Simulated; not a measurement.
**Energy of TiAl3 along a strain of the cell**

System: TiAl3 (Cmmm, 4 atoms in the cell).
Method: DFT PBEsol, scalar-relativistic, plane waves, PAW, no spin polarisation.

The 8 runs differ only in the geometry, by a strain of the cell at fixed fractional positions. Against run 5, the strain is εxx = −0.03 η, εxz = η and εzz = −0.03 η. The structure derives from a Materials Project entry.

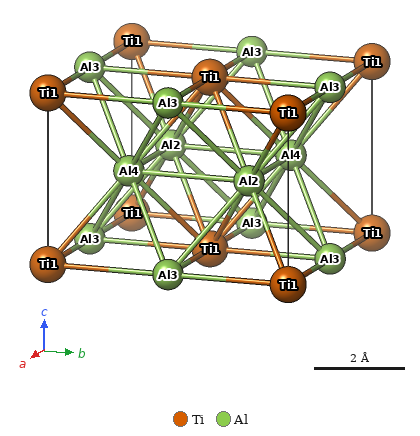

Figure 1. The structure of run 5 (ball-and-stick view of the cell 2 times as large as that of the calculation, set on its symmetry axes, seen slightly off an axis; atoms are numbered from 1 in the order of the input). An atom can appear more than once, as a periodic image.

## Input of run 5
```yaml
crystal:
  lattice:
    - [3.9483448106, 0.0, 0.1109484892]
    - [0.0, 3.9483448106, 0.0]
    - [0.1109484892, 0.0, 3.9483448106]
  atoms:
    - { symbol: Ti, position: [0.0, 0.0, 0.0] }
    - { symbol: Al, position: [0.5, 0.5, 0.0] }
    - { symbol: Al, position: [0.5, 0.0, 0.5] }
    - { symbol: Al, position: [0.0, 0.5, 0.5] }
basis:
  ecutwfc: 420
kpoints:
  mp_grid: { grid: [12, 12, 12] }
hamiltonian:
  xc: pbesol
scf:
  occupations: { method: gaussian, width: 0.15 }
output:
  forces: true
  stress: true
  eigenvalues: true
```

Command:
```bash
dft run input.yaml --threads 1 --pin off --max-ram 2560MiB --backend cpu --events-out ev --progress --plain --runs-dir out
```

Run 6 differs from it as follows:
```diff
-    - [3.9483448106, 0.0, 0.1109484892]
+    - [3.9483448106, 0.0, 0.1849799544]
-    - [0.1109484892, 0.0, 3.9483448106]
+    - [0.1849799544, 0.0, 3.9483448106]
```

## Results, with one run withheld

```tsv
run	strain parameter η (%)	free energy per atom, from the lowest run given (meV)	pressure (GPa)
1	−10.3181	91.14	3.53
2	−6.5652	21.03	0.90
3	−1.8765	0.00	0.09
4	−0.9357	4.16	0.25
5	0.0000	11.13	0.52
6	1.8765	?	?
7	2.8172	49.72	2.00
8	3.7530	68.70	2.71
```

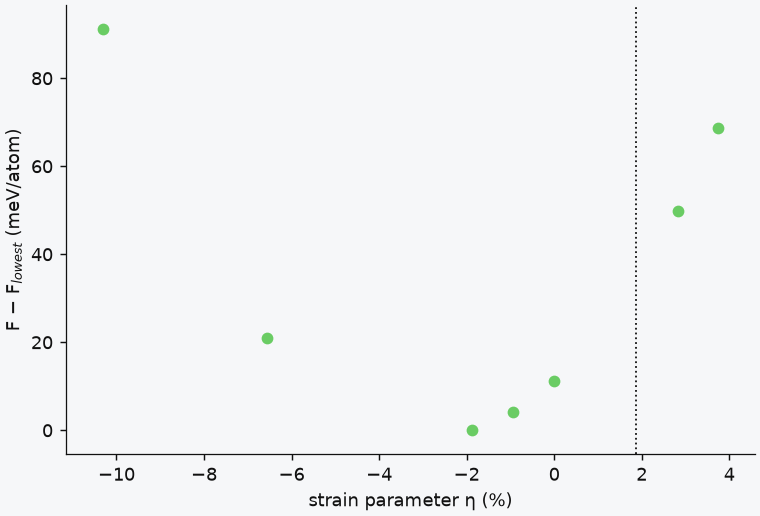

Figure 2. Free energy per atom of the runs given; the dotted line marks run 6.

Estimate the energy of run 6 from the others.

A cubic polynomial in the coordinate, fitted to the 7 runs given, misses them by at most 0.29 meV per atom. With x = η + 1.8750, it reads F = −0.27486 + 3.1288 x + 1.6297 x² − 0.0026898 x³ (meV per atom). At run 6 it gives 34.26 meV per atom, and the run itself gives 33.82. The fit has its minimum at η = −2.8327 %.

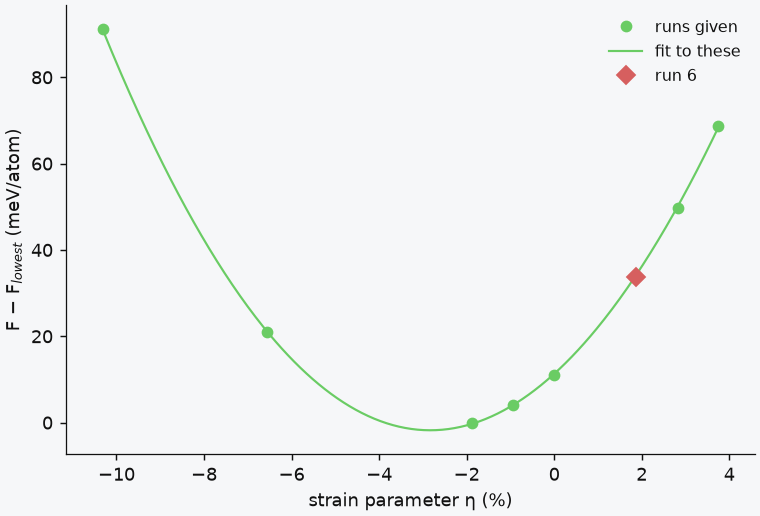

Figure 3. The fit and the withheld run.

## Output, shortened to warnings, some set-up lines, iterations and results (run 6)
```
Basis set: ecut = 420 eV, 1225 PW (Γ), exchange–correlation on 54×54×54 points (8 copies of the dense FFT grid, shifted against one another)
Symmetry: 8 space group operations
k-points: 301 of 1728
Initial density: superposition of atomic densities (neutral atoms: chi_scale 0, normalization atom), corrected by the library's trained network
[...]
SCF iter   1: F=—  HF=-4048.923148 eV  |F-HF|=—  |Δ(HF+E_count)|=         —  Δρ=3.34e-3  dr2=5.89e-3  ethr=1.77e-3  ⟨swp⟩=5.3  Hψ=25649  notcnv=0
SCF iter   2: F=—  HF=-4048.921656 eV  |F-HF|=—  |Δ(HF+E_count)|=   1.49e-3  Δρ=1.75e-3  dr2=2.11e-3  ethr=2.81e-5  ⟨swp⟩=1.1  Hψ=7141  notcnv=0
SCF iter   3: F=—  HF=-4048.921091 eV  |F-HF|=—  |Δ(HF+E_count)|=   5.65e-4  Δρ=2.78e-4  dr2=8.57e-5  ethr=1.00e-5  ⟨swp⟩=2.4  Hψ=7883  notcnv=0
SCF iter   4: F=—  HF=-4048.921149 eV  |F-HF|=—  |Δ(HF+E_count)|=   5.84e-5  Δρ=3.42e-5  dr2=6.68e-7  ethr=4.08e-7  ⟨swp⟩=2.2  Hψ=6211  notcnv=0
SCF iter   5: F=-4048.921149 eV  HF=-4048.921149 eV  |F-HF|=1.97e-8  |Δ(HF+E_count)|=   7.12e-8  Δρ=9.18e-6  dr2=4.99e-8  ethr=3.18e-9  ⟨swp⟩=2.1  Hψ=5940  notcnv=0
SCF iter   6: F=-4048.921149 eV  HF=-4048.921149 eV  |F-HF|=1.04e-9  |Δ(HF+E_count)|=   1.42e-8  Δρ=1.65e-6  dr2=1.65e-9  ethr=2.38e-10  ⟨swp⟩=1.9  Hψ=13824  notcnv=0
SCF 1 converged in 6 iterations: F = -4048.921149 eV  dr2 = 1.65e-9
SCF converged after 6 iterations
Free energy (F): -4048.921149 eV
Harris-Foulkes:  -4048.921149 eV  (|F-HF|=1.04e-9)
Internal energy: -4048.894965 eV  (E = F + TS)
E sigma→0 (E₀):  -4048.908057 eV
Entropy (-TS):   -0.026184 eV (-6.546 meV/atom)
Fermi energy:    10.472480 eV
--- Per-component energies (eV) ---
  E_band       = -144.933171
  E_kinetic    = 346.610757
  E_local      = -1182.822473  (includes V_loc(G=0)·N_el)
  E_nonlocal   = 42.385307
  E_hartree    = 522.065941
  E_xc         = -217.131943
  E_vxc        = -211.864914  (∫ρ·V_xc dr)
  E_paw        = -2388.293733  (= ΣΔE_a)
  E_vpaw       = -183.372795  (= ΣTr[D̂ρ^β])
  E_aug_tail   = 0.000106  (compensation charges beyond the density's cutoff)
  E_ewald      = -1171.905727
  E_core_change = 0.196801  (= ΣΔE_core)
  E_smearing   = -0.026184  (= −TS)
  E_closure    = 0.000000  (closes the sum)
  Σ components = -4048.921149   (vs F -4048.921149, Δ=0.00e0)
--- Forces (eV/Å), atoms counted from 1 ---
  atom   1  Ti     0.00000000     0.00000000    -0.00000000
  atom   2  Al     0.00000000     0.00000000     0.00000000
  atom   3  Al     0.00000000     0.00000000    -0.00000000
  atom   4  Al    -0.00000000     0.00000000     0.00000000
  max |Σ_I F_I| component: 2.47e-31 eV/Å
--- Stress (GPa, compression-positive) ---
        2.233319      -0.000000      -7.845612
       -0.000000      -0.304291      -0.000000
       -7.845612      -0.000000       2.233319
  P = ⅓ Tr σ = 1.3874 GPa (13.874 kbar)
```

Time and hardware: 8 timed runs behind this (PBEsol single point; inputs of 4 atoms) took 7 to 7.3 s of wall time each (median 7.1 s), on one thread of Intel Xeon 6975P-C (Granite Rapids). The hosts were shared, and the program was a development build.
